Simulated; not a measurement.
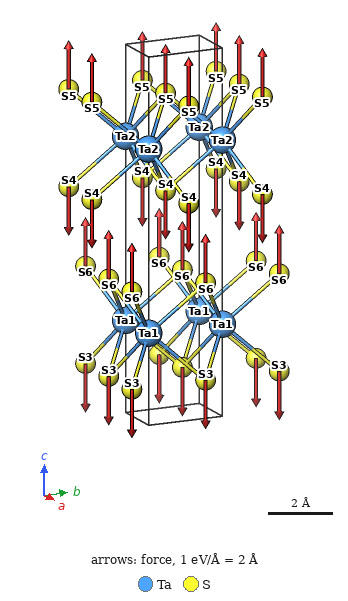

Starting geometry of solid TaS₂ (set up in P6_3/mmc) with the computed forces as red arrows. Style: ball-and-stick. Shown: the cell of the calculation, slightly off an axis.

Case: equal strain along all axes, cell held, atoms relaxed: -3.0 %.

Computed with DFT PBEsol, scalar-relativistic, plane waves, PAW. Set-up: plane-wave cutoff 420 eV; k-point mesh 12 × 12 × 4; occupations gaussian; smearing width 0.1 eV; no spin polarisation; atoms relaxed in a fixed cell; force threshold 0.008 eV/Å; at most 40 steps.

Question: Is this structure relaxed? If not, where do the atoms go?

Answer: It isn't relaxed: the largest force vector, on S atoms, is 0.78 eV/Å. The atoms end up moving mostly along the starting forces (cosine between the two patterns 1.00). The largest moves, 0.039 Å, are those of S3, S4, S5 and S6. S4 goes along −c. Ta stays in place. The cell stays as it was. Some distances before and after: Ta1–S3 2.410 → 2.435 Å. The space group stays P6_3/mmc (No. 194). Over 2 accepted moves (3 points after the start) the energy falls by 60.7 meV per cell of the calculation. Largest force component: 0.78 eV/Å at the start, 0.001 eV/Å at the end. 1 step only repeated the SCF at the same geometry. Cost: 31 s on 1 thread of Arm Neoverse V2, on a shared host, peak memory 0.44 GiB.
